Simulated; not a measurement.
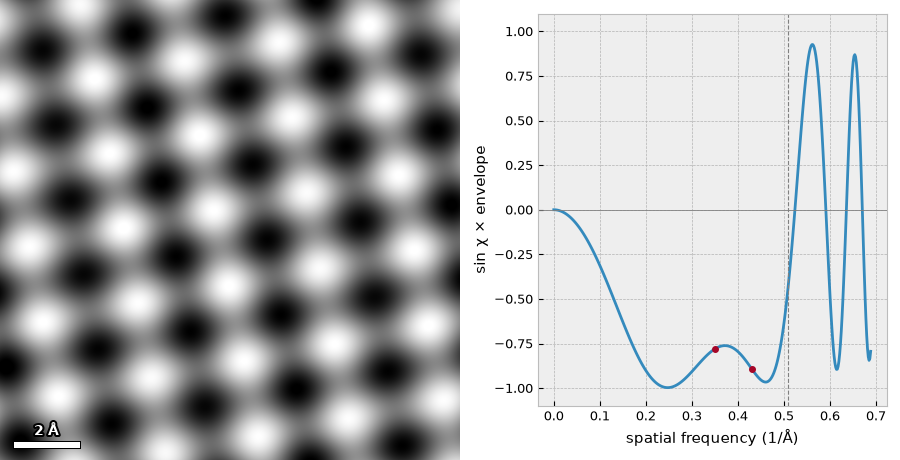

HRTEM-like image of BaTiO3 (Pm-3m, No. 221) along [211]. Simulated in the weak-phase-object approximation with neutral-atom potentials: 300 kV, Cs = 1.00 mm, defocus −532 Å (negative is underfocus), defocus spread 20 Å, aperture 0.51 1/Å. Structure: the end point of a relaxation (final pressure about -1.9 GPa) with DFT, PAW plane waves, r2scan+U.

The plot gives the contrast transfer function, the aperture (dashed) and the crystal's spatial frequencies that carry visible contrast (dots).

> Do the atom columns appear dark or bright, and why?

Dark. With positive Cs and underfocus sin χ is negative over the pass band, so the strongest columns (Ba + O) come out darker than the background.

> What point resolution do these settings give, and which lattice spacings pass?

About 2.0 Å (0.66 |Cs|^(1/4) λ^(3/4) with λ = 0.0197 Å). The spacings that carry visible contrast are {110} at 2.85 Å, {111} at 2.33 Å. Columns 1.16 Å apart are closer than that and merge.

The run behind this (10 atoms in its input) took 51 s of wall time on 2 threads of Arm Neoverse V1, with a peak memory of 1 GiB. The host was shared, so the time is rough. The program was a development build.
